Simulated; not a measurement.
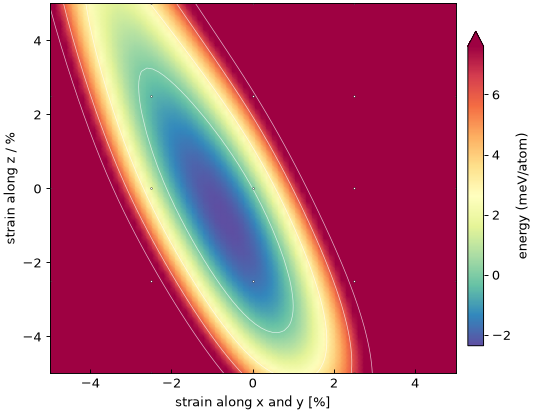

ScAl (Pm-3m, No. 221; 2 atoms in the cell). 
- The cell is strained homogeneously, by one strain along x and y and another along z, with fractional coordinates fixed (x, y and z along the cube axes).
- First axis: strain along x and y. Second axis: strain along z.
- The grid has 5 × 5 points.
- All energies are given in meV/atom relative to the unstrained cell.
- The reference cell is the one listed in the database, not relaxed at this level.
- Computed with DFT PBEsol, scalar-relativistic, plane waves, PAW. Settings: cutoff 420 eV, k-mesh 14×14×14, gaussian smearing 0.15 eV, no spin polarisation.

Drawn: a smooth colour map with a few white contour lines, dots at the grid points, one colour for all values above the top of the scale. Between grid points the surface is interpolated.

Q: Estimate the clamped-ion elastic constants that this map fixes.

A: With the cell volume of 38.3 Å³, the curvatures of the interpolated surface at its minimum give C₁₁ + C₂₂ + 2C₁₂ ≈ 340 GPa, C₃₃ ≈ 96.2 GPa and C₁₃ + C₂₃ ≈ 146 GPa (clamped ions, Cartesian axes of the cell). A stretch of 1 % along z with free sides (kept equal in x and y) would change the in-plane lengths by about −0.43 %.
